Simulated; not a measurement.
Input

```
crystal:
  lattice:
    - [-3.2789854852, 0.0, 0.0]
    - [-1.6394927426, -2.8396847288, 0.0]
    - [-0.4098731856, -0.7099211822, 14.0112373504]
  atoms:
    - { symbol: W, position: [0.0, -0.1875, 0.75] }
    - { symbol: W, position: [0.0, -0.0625, 0.25] }
    - { symbol: Se, position: [0.3333333333, 0.1157642268, 0.8702764262] }
    - { symbol: Se, position: [0.3333333333, 0.2407642268, 0.3702764262] }
    - { symbol: Se, position: [0.3333333333, 0.3009024399, 0.1297235738] }
    - { symbol: Se, position: [0.3333333333, 0.1759024399, 0.6297235738] }
basis:
  ecutwfc: 420
kpoints:
  mp_grid: { grid: [9, 9, 2] }
hamiltonian:
  xc: pbe
  pseudopotentials: { kind: paw, paw: { folder: soft_1 } }
  dispersion: d3bj
scf:
  occupations: { method: gaussian, width: 0.05 }
output:
  forces: true
  stress: true
  eigenvalues: true
  write_density: true
  write_potential: true
  elf: true
  volumetric_format: npy
```

Run with:

```sh
dft run input.yaml --threads 2 --pin off --max-ram 4096MiB --backend cpu --events-out ev --progress --plain --runs-dir out
```

Below, planes, directions and counts refer to the conventional cell (a = 3.28 Å, b = 5.68 Å, c = 14.04 Å, α = 90.00°, β = 93.35°, γ = 90.00°).

Space group C2; a point of a scan over the structure, not its minimum; a cell that goes back to a database of computed crystals (as listed there, or changed since), not necessarily the ambient phase; PAW files of the earlier set (soft_1).

Theory: DFT PBE+D3(BJ), scalar-relativistic, plane waves, PAW.

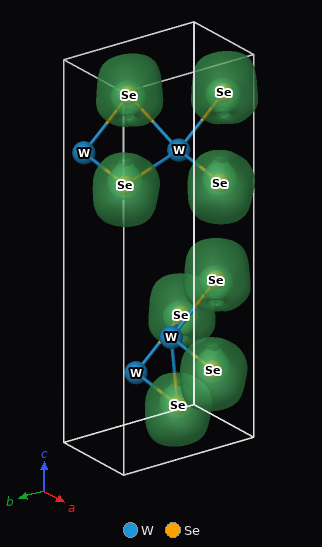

WSe2. Isosurface of the electron localisation function at 0.65 (green), seen at an oblique angle. Only the valence region is drawn (cores and ρ < 0.01 e/Å³ removed). Sticks mark near contacts.

**Identify the bonds, lone pairs and shells in this picture.**

The ELF exceeds this value in eight regions wrapped around Se (the valence shell of each), counted in one cell of 12 atoms. Any copies at cell faces, edges or corners count once. Profiles from the grid: W–Se (2.53 Å): the ELF is about 0.55 at the midpoint.

**Does the calculation make it a metal, or give it a gap?**

It is gapped, with a Kohn–Sham gap of 1.4 eV on the k-point mesh (the band edges may lie off the mesh, which would make the gap smaller).

Run time: the PBE+D3(BJ) single point behind this (6 atoms in its input) took 46 s (wall time) on 2 threads of Arm Neoverse N1, with a peak memory of 0.55 GiB. The host was shared with other jobs. The program was a development build.
